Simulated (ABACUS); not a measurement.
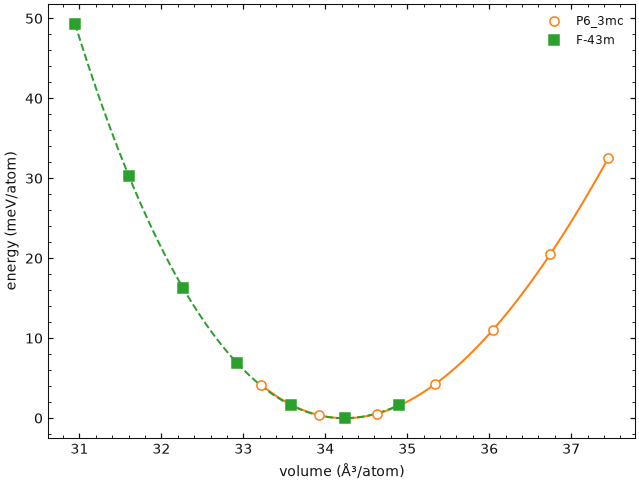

How it was computed, with ABACUS 3.10.1: DFT in plane waves or numerical atomic orbitals with pseudopotentials, no spin polarisation; energies at scaled volumes of the given cell, shape and fractions fixed, counted from the fit's minimum, third-order Birch-Murnaghan fit. Level: PBEsol.

occupations Fermi–Dirac; smearing width 0.05 eV; potentials PseudoDojo NC SR 0.4.1 PBEsol standard; wave cutoff 1401 eV; density cutoff 5606 eV.

**Figure.** Energy against volume, with one curve for each structure, for CdTe. Each energy curve has its own zero, so the curves don't rank the structures.

Settings that differ: P6_3mc: k mesh 7×7×4; F-43m: k mesh 7×7×7.

The fitted equilibrium volumes, smallest first, are F-43m 34.226, P6_3mc 34.242 Å³/atom. The fitted bulk moduli, smallest first, are P6_3mc 41.2, F-43m 41.4 GPa.

Caveats: the atomic fractions, and in a volume scan the shape, are frozen while scaling, which makes layered, chain and framework solids too stiff.

Timing: 16 timed runs behind this (PBEsol equation of state; inputs of 2 to 4 atoms) took 28 s to 10 min of wall time each (median 86 s), on 4 MPI ranks of AMD EPYC 9R45 (Zen 5) or Intel Xeon Platinum 8259CL (Skylake/Cascade Lake). Launch command: `OMP_NUM_THREADS=1 mpirun -np 4 abacus > log`. The hosts were shared with other jobs.
